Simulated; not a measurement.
Consider Si4W2O (slab).

```cif
data_structure
_symmetry_space_group_name_H-M 'P 1'
_symmetry_Int_Tables_number 1
_cell_length_a 3.2025
_cell_length_b 3.2025
_cell_length_c 25.4949
_cell_angle_alpha 90.000
_cell_angle_beta 90.000
_cell_angle_gamma 90.000
_cell_volume 261.48
loop_
_atom_site_label
_atom_site_type_symbol
_atom_site_fract_x
_atom_site_fract_y
_atom_site_fract_z
_atom_site_occupancy
Si1 Si 0.00000 0.00000 0.33340 1
W1 W 0.50000 0.50000 0.38414 1
Si2 Si 0.00000 0.00000 0.43487 1
Si3 Si 0.50000 0.50000 0.48567 1
W2 W 0.00000 0.00000 0.53355 1
Si4 Si 0.50000 0.50000 0.59121 1
O1 O 0.00000 0.50000 0.62452 1
```

Relaxed with some atoms or directions held in place (force components of up to 0.3 eV/Å remain).

Computed with DFT PBEsol, scalar-relativistic, plane waves, PAW.

What can the converged valence pseudo-density and electron localisation function tell about the bonding?

Answer. Si–O (1.81 Å): ρ at the midpoint is about 0.83 e/Å³; the ELF peaks at about 0.80 between the atoms.
Si–W (2.59 Å): ρ at the midpoint is about 0.46 e/Å³; the ELF peaks at about 0.80 in the valence shell of Si, 0.9 Å from its nucleus, and is about 0.50 at the midpoint.

Does the calculation give a band gap?

Answer. It is metallic or semimetallic at this level of theory: no gap opens.

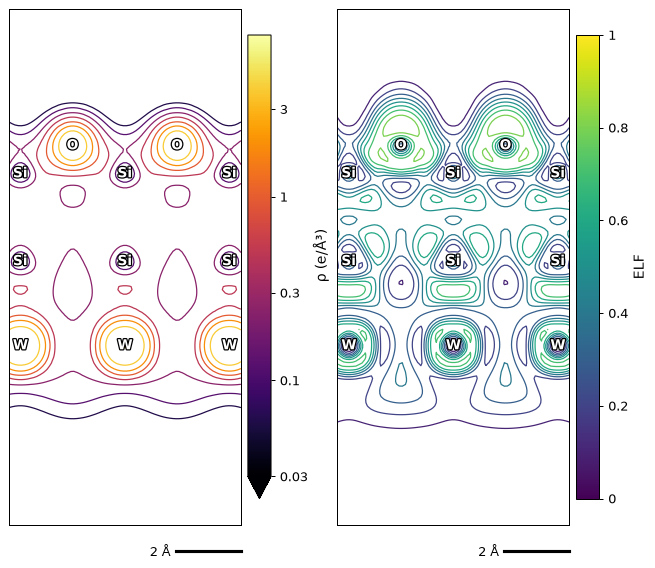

Computed valence pseudo-density and electron localisation function on the (010) plane of the calculation cell, a cut from vacuum to vacuum, in this order. 

Timing: the PBEsol relaxation behind this (7 atoms in its input) took 80 s on one thread of Intel Xeon Platinum 8488C (Sapphire Rapids), with a peak memory of 0.6 GiB. Launch command: `dft run input.yaml --threads 1 --pin off --max-ram 2560MiB --backend cpu --events-out ev --progress --plain --runs-dir out`. The host was shared with other jobs. The program was a development build.
